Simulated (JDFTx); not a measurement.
**Energy of CdSe along an even scaling of the cell**

System: CdSe (F-43m, 2 atoms in the cell).
Method: Kohn-Sham DFT of a periodic cell, PBEsol, PseudoDojo-SR-PBEsol-0.4.1-standard, no spin polarisation (JDFTx 1.7.0 (patched build)).

The 7 runs differ only in the geometry, by an even scaling of the cell at fixed fractional positions. The structure derives from a Materials Project entry.

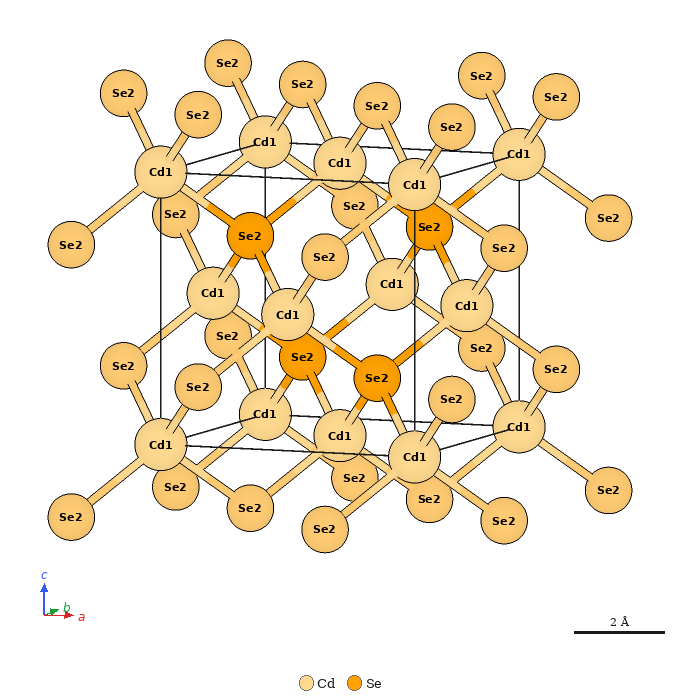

Figure 1. The structure of run 4 (ball-and-stick view of the cell 4 times as large as that of the calculation, set on its symmetry axes, seen slightly off an axis; neighbours outside the cell are drawn fainter; atoms are numbered from 1 in the order of the input). An atom can appear more than once, as a periodic image.

### Input of run 4
```
lattice \
    0.0000000000     5.8019716937     5.8019716937 \
    5.8019716937     0.0000000000     5.8019716937 \
    5.8019716937     5.8019716937     0.0000000000
coords-type Lattice
ion Cd     0.0000000000     0.0000000000     0.0000000000 1
ion Se     0.2500000000     0.2500000000     0.2500000000 1

ion-species pseudo/Cd.upf
ion-species pseudo/Se.upf
elec-cutoff 51 408
elec-ex-corr gga-PBEsol
kpoint-folding 8 8 8
elec-smearing Fermi 0.0018374661
elec-n-bands 25
electronic-SCF nIterations 100 energyDiffThreshold 1e-09
electronic-minimize nIterations 30 energyDiffThreshold 1e-7
forces-output-coords Cartesian

dump-name run.$VAR
dump End Ecomponents EigStats BandEigs Kpoints Forces Stress
```

Command:
```bash
jdftx -c 1 -i CdSe.in -o CdSe.out
```

Lattice vectors (Å) and fractional positions of run 4:
```
   0.000000    3.070271    3.070271
   3.070271    0.000000    3.070271
   3.070271    3.070271    0.000000
Cd  0.000000  0.000000  0.000000
Se  0.250000  0.250000  0.250000
```

Run 6 differs from it as follows:
```diff
-    0.0000000000     5.8019716937     5.8019716937 \
-    5.8019716937     0.0000000000     5.8019716937 \
-    5.8019716937     5.8019716937     0.0000000000
+    0.0000000000     5.8783221821     5.8783221821 \
+    5.8783221821     0.0000000000     5.8783221821 \
+    5.8783221821     5.8783221821     0.0000000000
```

### Results, with one run withheld

| run | volume per atom (Å³) | free energy per atom, from the lowest run given (meV) | pressure (GPa) | gap on the mesh (eV) |
| --- | --- | --- | --- | --- |
| 1 | 27.206 | 5.06 | 1.86 | 0.55 |
| 2 | 27.784 | 0.45 | 0.64 | 0.50 |
| 3 | 28.363 | 0.00 | −0.44 | 0.46 |
| 4 | 28.942 | 3.24 | −1.41 | 0.43 |
| 5 | 29.521 | 9.77 | −2.27 | 0.39 |
| 6 | 30.100 | ? | ? | ? |
| 7 | 30.679 | 31.29 | −3.70 | 0.31 |

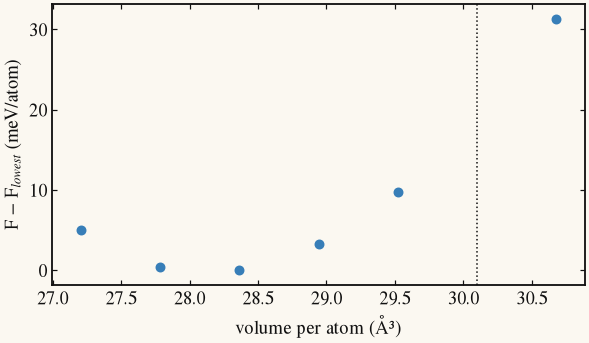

Figure 2. Free energy per atom of the runs given; the dotted line marks run 6.

Fit the runs given and predict run 6.

A cubic polynomial in V^(−2/3) (the Birch–Murnaghan form), fitted to the 6 runs given, misses them by under 0.01 meV per atom. With x = V^(−2/3) − 0.10665 Å⁻², it reads F = 1.5337 − 2520.3 x + 8.6693e+05 x² + 2.8735e+06 x³ (meV per atom). At run 6 it gives 19.23 meV per atom, and the run itself gives 19.23. The slope of the fit gives a pressure −dF/dV of −2.99 GPa there, and the run prints −3.03 GPa. The fit has its minimum at 28.139 Å³ per atom, where V d²F/dV² gives 52 GPa: the bulk modulus at this level, since symmetry fixes the shape and the positions. The gap on the mesh goes, without turning, from 0.55 eV in run 1 to 0.31 eV in run 7; run 6 has 0.35 eV. These are gaps of this functional on this mesh, which can miss the band edges; they aren't the measured gap.

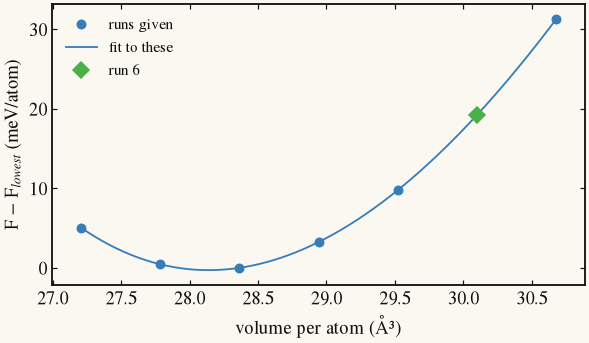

Figure 3. The fit and the withheld run.

### Some lines of the output (run 6)
```
[...]
unit cell volume = 406.247
     Etot =     -279.3954621160697798
        F =     -279.3954670208877928
	HOMO-LUMO gap: +0.012825
	Optical gap  : +0.012825 at state 0 ( [ +0.000000 +0.000000 +0.000000 ] spin 0 )
```

Timing: 7 timed runs behind this (PBEsol equation of state; inputs of 2 atoms) needed 85 to 92 s of wall time each (median 87 s), on one thread of AMD EPYC 9R45 (Zen 5). The hosts were shared with other jobs, which can slow a run.
